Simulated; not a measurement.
## Al8In7Sb17 (charge +2): geometry relaxation (part 3 of 3)

The same run, continued: Al8In7Sb17 (defect cell, 32 atoms in the cell, total charge +2); DFT PBE, scalar-relativistic, plane waves, PAW, no spin polarisation; cutoff 420 eV, 3×3×3 k-mesh, Gaussian smearing of 0.02 eV. The structure derives from a Materials Project entry. It belongs to a series of runs on one base structure; here: Sb on a In site (c), charge +2, atoms relaxed at the host's cell.

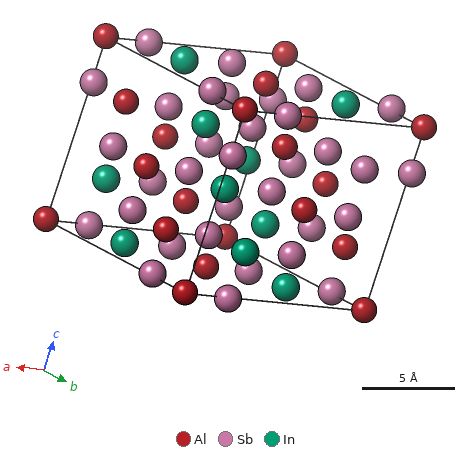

**Figure 1.** The geometry at step 3 of the log (spheres-only view of the cell of the calculation, seen at an oblique angle).

Trajectory as extended XYZ (Å, eV, eV/Å), 4 frames, from step=1 to step=4:
```
32
Lattice="0.0000 9.0766 -6.4307 -9.0766 0.0000 6.4307 9.0766 0.0000 6.4307" Properties=species:S:1:pos:R:3:forces:R:3 step=1 energy=-153737.74222
Al   -0.0162   -0.0368    6.4149   -0.0562  -0.1228  -0.0486
Al    0.0368    4.5221    0.0158    0.1228  -0.0562   0.0486
Al   -4.5221   -0.0368    6.4149    0.0562  -0.1228  -0.0486
Al    4.5015    0.0162    6.4465   -0.1228   0.0562   0.0486
Al    4.5545    4.5751   -0.0158    0.0562   0.1228  -0.0486
Al   -4.5751    4.5221    0.0158   -0.1228  -0.0562   0.0486
Al    0.0368    0.0162    0.0158    0.1228   0.0562   0.0486
Al   -0.0162    4.5751    6.4149   -0.0562   0.1228  -0.0486
Sb    6.8075    2.2692    3.2154    0.0000   0.0000   0.0000
In   -2.2692    6.7831    3.1763    0.0000  -0.0582  -0.0781
In    2.2448    2.2692    3.2544   -0.0582   0.0000   0.0781
In   -6.7831    2.2692    3.2544    0.0582   0.0000   0.0781
In    2.2692    6.8075    3.2154    0.0000   0.0000   0.0000
In    2.2692    6.8075   -3.2154    0.0000   0.0000   0.0000
In   -2.2692    2.2692    3.2154    0.0000   0.0000   0.0000
In   -2.2692    6.8318   -3.2544    0.0000   0.0582  -0.0781
Sb    0.0749    2.2692    7.8755   -0.1751   0.0000   0.2239
Sb    0.0071    6.7966    1.4899   -0.0482   0.0279  -0.0043
Sb   -4.6133    2.2692    7.8755    0.1751   0.0000   0.2239
Sb    4.5351    2.2692    7.9343   -0.0067   0.0000  -0.0304
Sb    4.5313    6.8184    1.4899    0.0482  -0.0279  -0.0043
Sb   -4.5454    6.7966    1.4899    0.0482   0.0279  -0.0043
Sb    0.0032    2.2692    1.5036    0.0067   0.0000  -0.0304
Sb    0.0071    6.8184    7.9207   -0.0482  -0.0279  -0.0043
Sb    6.8075   -0.0749    4.9859    0.0000   0.1751  -0.2239
Sb   -2.2692    4.5415    4.9271    0.0000   0.0067   0.0304
Sb    2.2582   -0.0071    4.9408    0.0279   0.0482   0.0043
Sb   -6.7966   -0.0071    4.9408   -0.0279   0.0482   0.0043
Sb    2.2582    4.5454    4.9408    0.0279  -0.0482   0.0043
Sb    2.2801    4.5454   -1.4899   -0.0279  -0.0482   0.0043
Sb   -2.2692   -0.0032    4.9271    0.0000  -0.0067   0.0304
Sb   -2.2692    4.6133   -1.4448    0.0000  -0.1751  -0.2239
32
Lattice="0.0000 9.0766 -6.4307 -9.0766 0.0000 6.4307 9.0766 0.0000 6.4307" Properties=species:S:1:pos:R:3:forces:R:3 step=2 energy=-153737.74963
Al   -0.0466   -0.0553    6.4326    0.0469   0.0654   0.0295
Al    0.0553    4.4917   -0.0019   -0.0654   0.0469  -0.0295
Al   -4.4917   -0.0553    6.4326   -0.0469   0.0654   0.0295
Al    4.4830    0.0466    6.4288    0.0654  -0.0469  -0.0295
Al    4.5849    4.5937    0.0019   -0.0469  -0.0654   0.0295
Al   -4.5937    4.4917   -0.0019    0.0654   0.0469  -0.0295
Al    0.0553    0.0466   -0.0019   -0.0654  -0.0469  -0.0295
Al   -0.0466    4.5937    6.4326    0.0469  -0.0654   0.0295
Sb    6.8075    2.2692    3.2154    0.0000   0.0000   0.0000
In   -2.2692    6.7586    3.1402    0.0000   0.0455   0.0829
In    2.2202    2.2692    3.2905    0.0455   0.0000  -0.0829
In   -6.7586    2.2692    3.2905   -0.0455   0.0000  -0.0829
In    2.2692    6.8075    3.2154    0.0000   0.0000   0.0000
In    2.2692    6.8075   -3.2154    0.0000   0.0000   0.0000
In   -2.2692    2.2692    3.2154    0.0000   0.0000   0.0000
In   -2.2692    6.8564   -3.2905    0.0000  -0.0455   0.0829
Sb    0.0269    2.2692    7.9532    0.2097   0.0000  -0.2055
Sb    0.0001    6.7719    1.4772    0.0705  -0.0281  -0.0164
Sb   -4.5652    2.2692    7.9532   -0.2097   0.0000  -0.2055
Sb    4.5304    2.2692    7.9366   -0.0047   0.0000   0.0121
Sb    4.5382    6.8431    1.4772   -0.0705   0.0281  -0.0164
Sb   -4.5384    6.7719    1.4772   -0.0705  -0.0281  -0.0164
Sb    0.0079    2.2692    1.5058    0.0047   0.0000   0.0121
Sb    0.0001    6.8431    7.9079    0.0705   0.0281  -0.0164
Sb    6.8075   -0.0269    4.9083    0.0000  -0.2097   0.2055
Sb   -2.2692    4.5462    4.9249    0.0000   0.0047  -0.0121
Sb    2.2336   -0.0001    4.9535   -0.0281  -0.0705   0.0164
Sb   -6.7719   -0.0001    4.9535    0.0281  -0.0705   0.0164
Sb    2.2336    4.5384    4.9535   -0.0281   0.0705   0.0164
Sb    2.3048    4.5384   -1.4772    0.0281   0.0705   0.0164
Sb   -2.2692   -0.0079    4.9249    0.0000  -0.0047  -0.0121
Sb   -2.2692    4.5652   -1.5224    0.0000   0.2097   0.2055
32
Lattice="0.0000 9.0766 -6.4307 -9.0766 0.0000 6.4307 9.0766 0.0000 6.4307" Properties=species:S:1:pos:R:3:forces:R:3 step=3 energy=-153737.78097
Al   -0.0340   -0.0516    6.4259    0.0008   0.0013   0.0003
Al    0.0516    4.5044    0.0048   -0.0013   0.0008  -0.0003
Al   -4.5044   -0.0516    6.4259   -0.0008   0.0013   0.0003
Al    4.4867    0.0340    6.4355    0.0013  -0.0008  -0.0003
Al    4.5723    4.5899   -0.0048   -0.0008  -0.0013   0.0003
Al   -4.5899    4.5044    0.0048    0.0013   0.0008  -0.0003
Al    0.0516    0.0340    0.0048   -0.0013  -0.0008  -0.0003
Al   -0.0340    4.5899    6.4259    0.0008  -0.0013   0.0003
Sb    6.8075    2.2692    3.2154    0.0000   0.0000   0.0000
In   -2.2692    6.7669    3.1543    0.0000   0.0025  -0.0014
In    2.2286    2.2692    3.2764    0.0025   0.0000   0.0014
In   -6.7669    2.2692    3.2764   -0.0025   0.0000   0.0014
In    2.2692    6.8075    3.2154    0.0000   0.0000   0.0000
In    2.2692    6.8075   -3.2154    0.0000   0.0000   0.0000
In   -2.2692    2.2692    3.2154    0.0000   0.0000   0.0000
In   -2.2692    6.8481   -3.2764    0.0000  -0.0025  -0.0014
Sb    0.0557    2.2692    7.9155   -0.0190   0.0000   0.0132
Sb    0.0067    6.7791    1.4819   -0.0055   0.0037   0.0047
Sb   -4.5940    2.2692    7.9155    0.0190   0.0000   0.0132
Sb    4.5315    2.2692    7.9342    0.0039   0.0000  -0.0021
Sb    4.5316    6.8359    1.4819    0.0055  -0.0037   0.0047
Sb   -4.5450    6.7791    1.4819    0.0055   0.0037   0.0047
Sb    0.0068    2.2692    1.5035   -0.0039   0.0000  -0.0021
Sb    0.0067    6.8359    7.9126   -0.0055  -0.0037   0.0047
Sb    6.8075   -0.0557    4.9459    0.0000   0.0190  -0.0132
Sb   -2.2692    4.5451    4.9273    0.0000  -0.0039   0.0021
Sb    2.2408   -0.0067    4.9488    0.0037   0.0055  -0.0047
Sb   -6.7791   -0.0067    4.9488   -0.0037   0.0055  -0.0047
Sb    2.2408    4.5450    4.9488    0.0037  -0.0055  -0.0047
Sb    2.2975    4.5450   -1.4819   -0.0037  -0.0055  -0.0047
Sb   -2.2692   -0.0068    4.9273    0.0000   0.0039   0.0021
Sb   -2.2692    4.5940   -1.4848    0.0000  -0.0190  -0.0132
32
Lattice="0.0000 9.0766 -6.4307 -9.0766 0.0000 6.4307 9.0766 0.0000 6.4307" Properties=species:S:1:pos:R:3:forces:R:3 step=4 energy=-153737.78097
Al   -0.0340   -0.0516    6.4259    0.0008   0.0013   0.0004
Al    0.0516    4.5044    0.0048   -0.0013   0.0008  -0.0004
Al   -4.5044   -0.0516    6.4259   -0.0008   0.0013   0.0004
Al    4.4867    0.0340    6.4355    0.0013  -0.0008  -0.0004
Al    4.5723    4.5899   -0.0048   -0.0008  -0.0013   0.0004
Al   -4.5899    4.5044    0.0048    0.0013   0.0008  -0.0004
Al    0.0516    0.0340    0.0048   -0.0013  -0.0008  -0.0004
Al   -0.0340    4.5899    6.4259    0.0008  -0.0013   0.0004
Sb    6.8075    2.2692    3.2154    0.0000   0.0000   0.0000
In   -2.2692    6.7669    3.1543    0.0000   0.0027  -0.0012
In    2.2286    2.2692    3.2764    0.0027   0.0000   0.0012
In   -6.7669    2.2692    3.2764   -0.0027   0.0000   0.0012
In    2.2692    6.8075    3.2154    0.0000   0.0000   0.0000
In    2.2692    6.8075   -3.2154    0.0000   0.0000   0.0000
In   -2.2692    2.2692    3.2154    0.0000   0.0000   0.0000
In   -2.2692    6.8481   -3.2764    0.0000  -0.0027  -0.0012
Sb    0.0557    2.2692    7.9155   -0.0189   0.0000   0.0131
Sb    0.0067    6.7791    1.4819   -0.0055   0.0038   0.0047
Sb   -4.5940    2.2692    7.9155    0.0189   0.0000   0.0131
Sb    4.5315    2.2692    7.9342    0.0040   0.0000  -0.0021
Sb    4.5316    6.8359    1.4819    0.0055  -0.0038   0.0047
Sb   -4.5450    6.7791    1.4819    0.0055   0.0038   0.0047
Sb    0.0068    2.2692    1.5035   -0.0040   0.0000  -0.0021
Sb    0.0067    6.8359    7.9126   -0.0055  -0.0038   0.0047
Sb    6.8075   -0.0557    4.9459    0.0000   0.0189  -0.0131
Sb   -2.2692    4.5451    4.9273    0.0000  -0.0040   0.0021
Sb    2.2408   -0.0067    4.9488    0.0038   0.0055  -0.0047
Sb   -6.7791   -0.0067    4.9488   -0.0038   0.0055  -0.0047
Sb    2.2408    4.5450    4.9488    0.0038  -0.0055  -0.0047
Sb    2.2975    4.5450   -1.4819   -0.0038  -0.0055  -0.0047
Sb   -2.2692   -0.0068    4.9273    0.0000   0.0040   0.0021
Sb   -2.2692    4.5940   -1.4848    0.0000  -0.0189  -0.0131
```

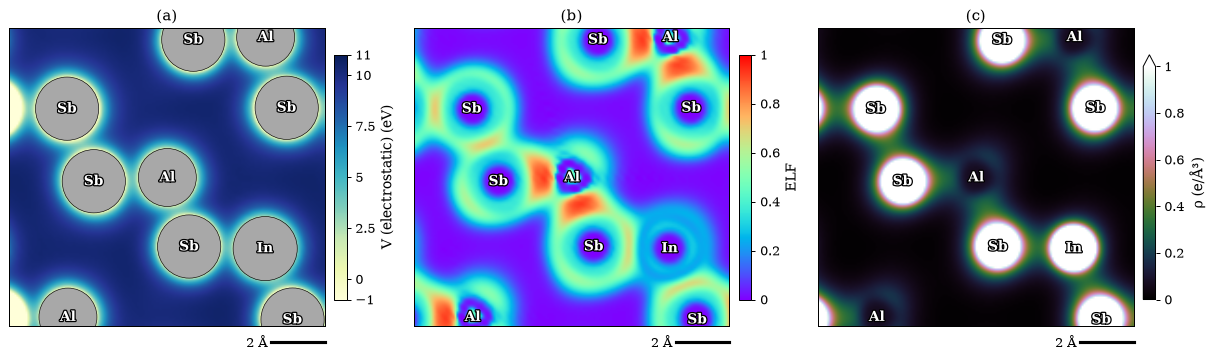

**Figure 2.** (a) electrostatic potential (local pseudopotential plus Hartree) felt by an electron; (b) ELF; (c) valence pseudo-density on the (001) plane of the calculation cell. Grey discs, where drawn, cover atomic cores. The section cuts through Al, Sb and In sites. Al–Sb (2.71 Å): ρ is about 0.38 e/Å³ halfway; the ELF peaks at about 0.90 between the atoms, which marks localised, shared-pair bonding. In–Sb (2.85 Å): ρ is about 0.34 e/Å³ halfway; the ELF peaks at about 0.65 between the atoms. Sb–Sb (2.90 Å): the density is about 0.35 e/Å³ at the midpoint; the ELF peaks at about 0.70 between the atoms. Al–Sb (2.76 Å): ρ is about 0.36 e/Å³ halfway; the ELF peaks at about 0.90 between the atoms, which marks a shared electron pair. In–Sb (2.85 Å): the density is about 0.34 e/Å³ at the midpoint; the ELF peaks at about 0.65 between the atoms. Away from the nuclei the density in this plane falls to 0.009 e/Å³ at its lowest. Outside the cores the potential energy rises away from the atoms and is highest about 2.8 Å from the nearest atoms; outside the discs it spans about 11 eV, and its zero is arbitrary. In a PAW calculation such maps are meaningful between the atoms, not at the nuclei.

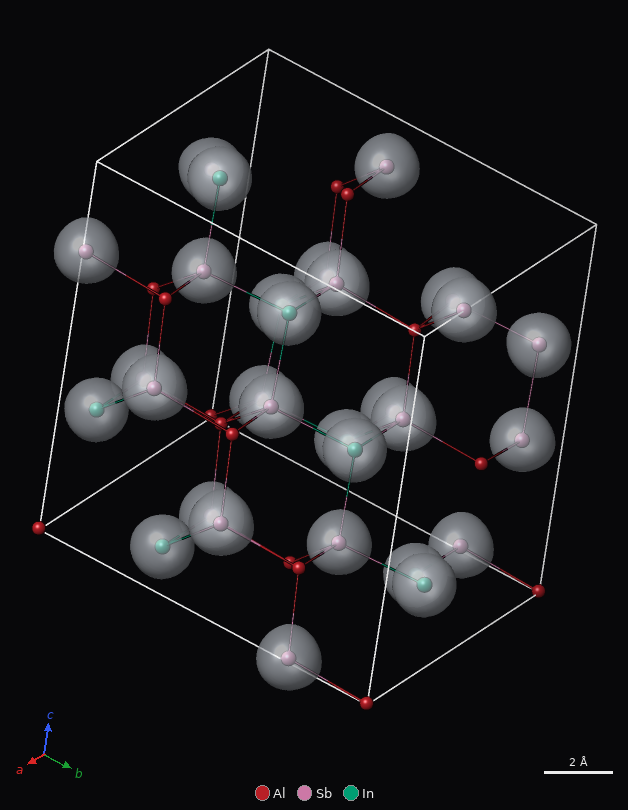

**Figure 3.** Isosurface of the valence electron density at 0.6 e/Å³ (grey), seen slightly off an axis. Sticks mark near contacts. The outline is the calculation cell. At this value the density breaks into separate islands; it holds about 65 % of the electrons treated as valence (semicore included). It is pinched off along the Al–Sb (2.69 Å), In–Sb (2.82 Å), Sb–Sb (2.90 Å) and Al–Sb (2.76 Å) contacts. On the grid the lowest density along these lines, outside the cores, is 0.3 e/Å³ (Al–Sb, 2.69 Å), 0.35 e/Å³ (In–Sb, 2.82 Å), 0.35 e/Å³ (Sb–Sb, 2.90 Å) and 0.27 e/Å³ (Al–Sb, 2.76 Å).

The run was set up as follows.

The input:
```yaml
crystal:
  lattice:
    - [0.0, 9.0766373466, -6.4307108735]
    - [-9.0766373466, 0.0, 6.4307108735]
    - [9.0766373466, 0.0, 6.4307108735]
  atoms:
    - { symbol: Al, position: [-0.0040544998, 0.4976362651, 0.4958488199] }
    - { symbol: Al, position: [0.4982125548, 0.2483092352, 0.2523637349] }
    - { symbol: Al, position: [-0.0040544998, 0.7458488199, 0.2476362651] }
    - { symbol: Al, position: [0.0017874452, 0.2541511801, 0.7500966804] }
    - { symbol: Al, position: [0.5040544998, -9.66804e-05, 0.5016907648] }
    - { symbol: Al, position: [0.4982125548, 0.5023637349, -0.0016907648] }
    - { symbol: Al, position: [0.0017874452, 9.66804e-05, 0.0041511801] }
    - { symbol: Al, position: [0.5040544998, 0.7516907648, 0.7499033196] }
    - { symbol: Sb, position: [0.25, 0.0, 0.75] }
    - { symbol: In, position: [0.7473176482, 0.7456207095, 0.4956207095] }
    - { symbol: In, position: [0.25, 0.2543792905, 0.5016969388] }
    - { symbol: In, position: [0.25, 0.7516969388, 0.0043792905] }
    - { symbol: In, position: [0.75, 0.5, 0.75] }
    - { symbol: In, position: [0.75, 0.0, 0.25] }
    - { symbol: In, position: [0.25, 0.5, 0.25] }
    - { symbol: In, position: [0.7526823518, 0.2483030612, -0.0016969388] }
    - { symbol: Sb, position: [0.25, 0.7332085435, 0.7414648388] }
    - { symbol: Sb, position: [0.7487965641, 0.489855968, 0.4906330588] }
    - { symbol: Sb, position: [0.25, 0.9914648388, 0.4832085435] }
    - { symbol: Sb, position: [0.25, 0.4920843853, 0.9917304454] }
    - { symbol: Sb, position: [0.7512034359, 0.2418364947, 0.7410594039] }
    - { symbol: Sb, position: [0.7487965641, 0.7406330588, 0.239855968] }
    - { symbol: Sb, position: [0.25, 0.2417304454, 0.2420843853] }
    - { symbol: Sb, position: [0.7512034359, 0.9910594039, 0.9918364947] }
    - { symbol: Sb, position: [-0.0082562953, 0.0085351612, 0.7585351612] }
    - { symbol: Sb, position: [0.5003539398, 0.7582695546, 0.5082695546] }
    - { symbol: Sb, position: [-0.0007770908, 0.2593669412, 0.5081635053] }
    - { symbol: Sb, position: [-0.0007770908, 0.7581635053, 0.0093669412] }
    - { symbol: Sb, position: [0.5007770908, 0.510144032, 0.7589405961] }
    - { symbol: Sb, position: [0.5007770908, 0.0089405961, 0.260144032] }
    - { symbol: Sb, position: [-0.0003539398, 0.5079156147, 0.2579156147] }
    - { symbol: Sb, position: [0.5082562953, 0.2667914565, 0.0167914565] }
  host:
    lattice:
      - [4.5383186733, 0.0, 0.0]
      - [0.0, 4.5383186733, 0.0]
      - [0.0, 0.0, 6.4307108735]
    atoms:
      - { symbol: Al, position: [0.0, 0.0, 0.0] }
      - { symbol: In, position: [0.5, 0.5, 0.5] }
      - { symbol: Sb, position: [0.0, 0.5, 0.2323865338] }
      - { symbol: Sb, position: [0.5, 0.0, 0.7676134662] }
total_charge: 2
basis:
  ecutwfc: 420
  xc_grid: 2
kpoints:
  mp_grid: { grid: [3, 3, 3], shift: [0.0, 0.0, 0.0] }
hamiltonian:
  xc: pbe
scf:
  occupations: { method: gaussian, width: 0.02 }
output:
  forces: true
  stress: false
  eigenvalues: true
  charged_corrections:
    defect_position: [0.25, 0.0, 0.75]
    epsilon: [[18.0148, 0.0, 0.0], [0.0, 18.0148, 0.0], [0.0, 0.0, 16.9512]]
  write_density: true
  write_potential: true
  elf: true
  volumetric_format: npy
relax:
  adjacent_minimum: "off"
  f_tol: 0.025
  max_steps: 45
```

Command:
```bash
dft run input.yaml --threads 4 --pin off --max-ram 10240MiB --backend cpu --events-out ev --progress --plain --runs-dir out
```

Results in brief:

| quantity | value |
| --- | --- |
| outcome | converged |
| electrons treated | 368 |
| free energy | −153737.7810 eV |
| Fermi energy | 6.292 eV |
| gap on the k-point mesh | none (metallic) |
| final volume | 1059.59 Å³ |
| largest force (length of the vector) at the end | 0.023 eV/Å |
| hardware | 4 threads of AMD EPYC (Zen 3), 189 GiB of memory available, shared host |
| wall time | 14 min (CPU time 40 min) |
| peak memory | 4.6 GiB |

The cell is charged and computed with a neutralising background, so its energy and pressure depend on the cell and aren't those of a real crystal.
